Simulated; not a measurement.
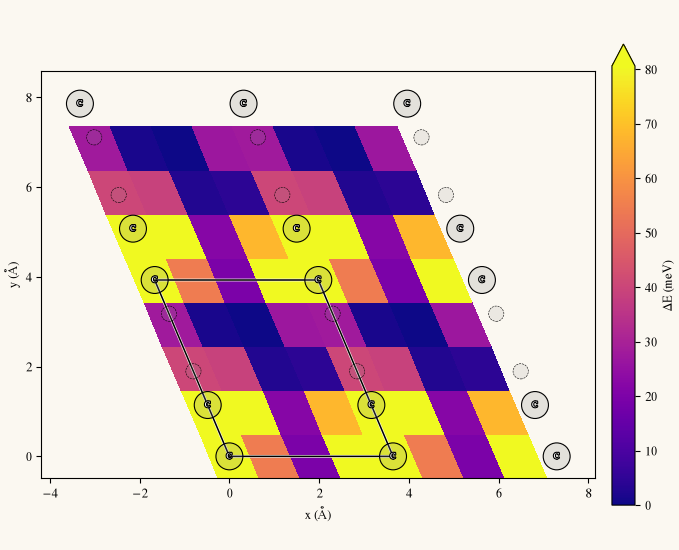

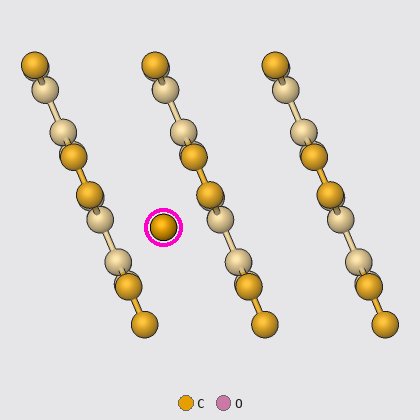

Energy landscape of CO on a C(110) slab cut from the R-3m phase, its upper half relaxed before the scan (40 atoms of substrate and one adsorbate in a 2 × 2 cell). CO (O end down) is moved over the surface cell at a fixed height above a rigid substrate; the origin of the map has the adsorbate above C33; the height is held at 2.70 Å. Places are given modulo a cell vector. The map is drawn in real space over the plane of the surface. Grid: 4 × 4 points. Places are given in fractions of the 1 × 1 surface cell. All energies are given in meV relative to the lowest grid point. At a fixed height the lowest place need not be the adsorption site. Theory: DFT PBE+D3(BJ), scalar-relativistic, plane waves, PAW. Settings: cutoff 420 eV, k-mesh 4×4×1, gaussian smearing 0.05 eV, no spin polarisation.

In the figure: one coloured cell a grid point, labelled circles for the atoms of the top layer and small ones for the second layer, the outline of one cell of the 2 × 2 shown, one colour for all values above the top of the scale. The second picture is the structure at the lowest point; rings mark the moved atoms.

Question: Describe this landscape.

Answer: The lowest grid point is at (2/4, 3/4) of the cell vectors. The highest grid point, (0/4, 1/4) of the cell vectors, lies 158 meV above the lowest.

The values on the grid:

| second ↓, first → | 0/4 | 1/4 | 2/4 | 3/4 |
| --- | --- | --- | --- | --- |
| 3/4 | 28 | 1 | 0 | 27 |
| 2/4 | 41 | 39 | 3 | 4 |
| 1/4 | 158 | 103 | 22 | 68 |
| 0/4 | 141 | 55 | 20 | 98 |

Each point was launched as `dft run input.yaml --threads 4 --pin off --max-ram 12288MiB --backend cpu --events-out ev --progress --plain --runs-dir out`. Time for the 16 points that were run: 27 min on 4 threads of Arm Neoverse N1, with other jobs on the host.

PAW datasets: the set soft_1.
